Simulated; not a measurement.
Take the following structure.

```
CELL_PARAMETERS angstrom
3.13346 0.00000 0.00000
-1.56673 2.71365 0.00000
0.00000 0.00000 26.16469
ATOMIC_POSITIONS crystal
S 0.00000 0.00000 0.32441
Mo 0.66667 0.33333 0.38567
S 0.33333 0.66667 0.44693
S 0.66667 0.33333 0.55274
Mo 0.33333 0.66667 0.61414
S 0.00000 0.00000 0.67559
```

Work out the structure from the coordinates.

Chemical formula MoS₂. With Z = 2, the cell contains 2 Mo, 4 S. Around each S lie three Mo in a trigonal pyramidal arrangement at 2.42 Å. Mo is coordinated by six S in a distorted octahedral arrangement at 2.42 Å. Not all metal-metal contacts are counted. The bonds build MoS2 layers parallel to (001).

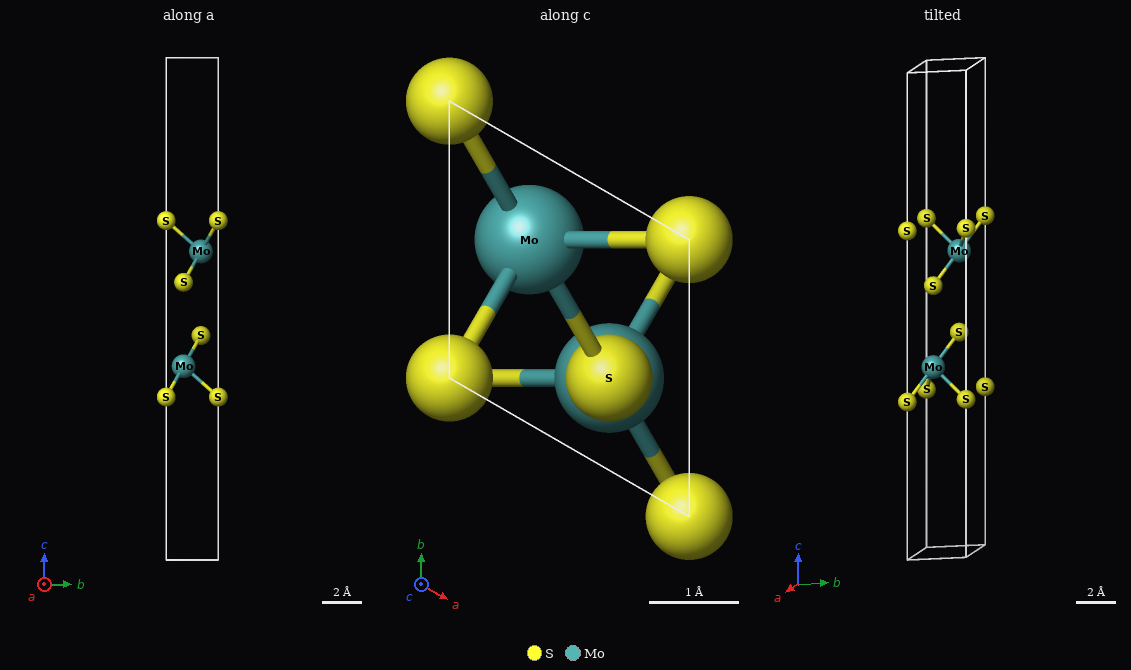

We look at a ball-and-stick model of the crystal along the a axis, along the c axis and slightly off an axis. The simulation cell is outlined; an atom on or near a face, edge or corner is repeated at each equivalent position.

The structure was taken from a structure as deposited in the Crystallography Open Database, from which, or from its relaxed cell, a slab was cut. The atoms were relaxed in a fixed cell with the program, DFT PBE+D3(BJ), scalar-relativistic, plane waves, PAW, but for three held in place.

A run of the PBE+D3(BJ) relaxation behind this (6 atoms in its input) took 7.2 s (wall time) on 2 threads of Arm Neoverse V2, with a peak memory of 0.45 GiB. Launch command: `dft run input.yaml --threads 2 --pin off --max-ram 5120MiB --backend cpu --events-out ev --progress --plain --runs-dir out`. The host was shared, so the time is rough. The program was a development build.
